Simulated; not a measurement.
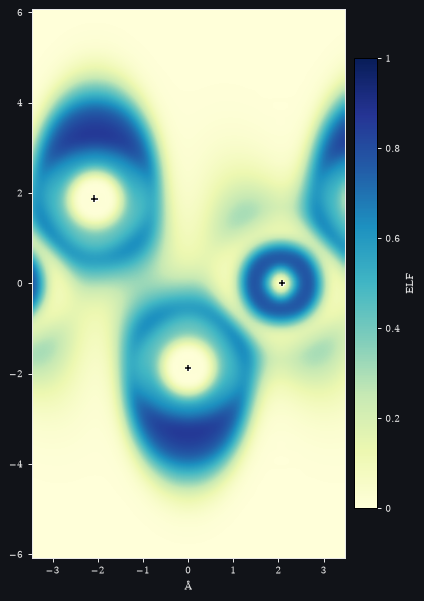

The electron localisation function on a plane through atoms (crosses mark nuclei in the plane).

The calculation used DFT PBE+D3(BJ), scalar-relativistic, plane waves, PAW.

Candidates:
A. NbTe2 (slab), a = 3.59 Å, b = 3.59 Å, c = 33.34 Å, α = 90.00°, β = 90.00°, γ = 120.00°. Computed without spin polarisation.
B. GaS (slab), a = 3.59 Å, b = 3.59 Å, c = 50.70 Å, α = 90.00°, β = 90.00°, γ = 120.00°. 

> Which system is this?

Candidate A: NbTe2 on the (110) plane of the calculation cell, a cut from vacuum to vacuum, which holds Te and Nb. Nb–Te (2.80 Å): the ELF is about 0.50 at the midpoint.

Time and hardware: of two timed runs behind this (inputs of 3 to 8 atoms), the shorter took 25 s of wall time and the longer 33 s, on 2 threads of Intel Xeon at 2.7 GHz. The hosts were shared, and the program was a development build.
